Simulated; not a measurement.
```cif
data_structure
_symmetry_space_group_name_H-M 'P 1'
_symmetry_Int_Tables_number 1
_cell_length_a 4.1609
_cell_length_b 4.1793
_cell_length_c 5.1513
_cell_angle_alpha 90.002
_cell_angle_beta 90.000
_cell_angle_gamma 90.000
_cell_volume 89.58
loop_
_atom_site_label
_atom_site_type_symbol
_atom_site_fract_x
_atom_site_fract_y
_atom_site_fract_z
_atom_site_occupancy
Cu1 Cu 0.75000 0.25000 0.00000 1
Cu2 Cu 0.25000 0.75000 0.00000 1
Cu3 Cu 0.25000 0.25000 0.50000 1
Cu4 Cu 0.75000 0.75000 0.50000 1
O1 O 0.50001 0.00000 0.25000 1
O2 O 0.00001 0.50000 0.25000 1
O3 O 0.49999 0.00000 0.75000 1
O4 O 0.99999 0.50000 0.75000 1
```

Space group Cccm (the run itself found C2/c); computed pressure about 2 GPa in this cell; Hubbard U of 4 eV on Cu d only; spin-polarised.

Theory: DFT PBE+U, scalar-relativistic, plane waves, PAW.

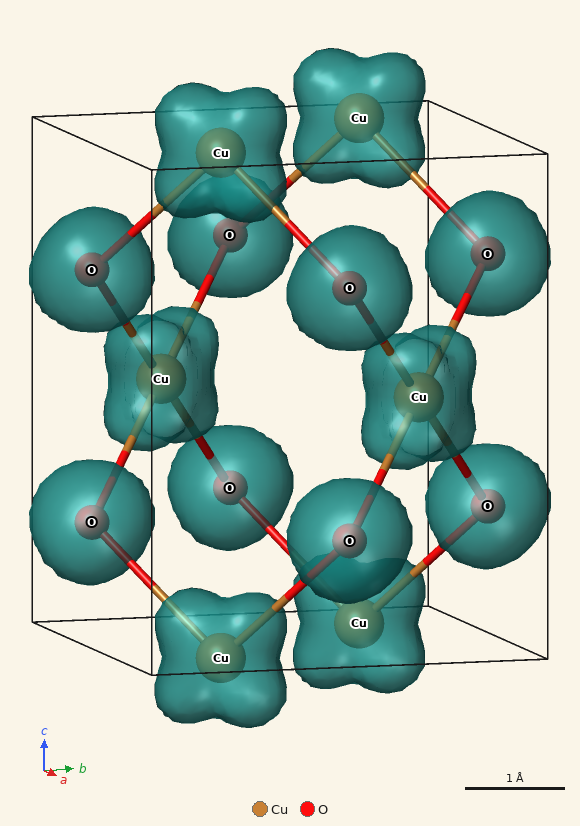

CuO. Isosurfaces of the magnetisation density (up minus down) at +0.1 (teal) and −0.1 e/Å³ (pink), seen slightly off an axis. Sticks mark near contacts.

Core electrons are frozen (PAW), and the valence fields are smoothed inside the atomic spheres.

Which atoms carry the moments, and with what signs?

The largest spin moments sit on Cu: +0.6 μB (×4); O: +0.3 μB (×4) in one cell of 8 atoms: parallel moments (a ferromagnetic arrangement) in this solution. The cell of the calculation (4 atoms) carries 1.9 μB of net spin moment. Only one sign reaches the isovalue.

Timing: the PBE+U single point behind this (4 atoms in its input) took 7.5 min of wall time on one thread of Arm Neoverse V1, with a peak memory of 1.5 GiB. Command: `dft run input.yaml --threads 1 --pin off --max-ram 2560MiB --backend cpu --events-out ev --progress --plain --runs-dir out`. The host was shared, and the program was a development build.
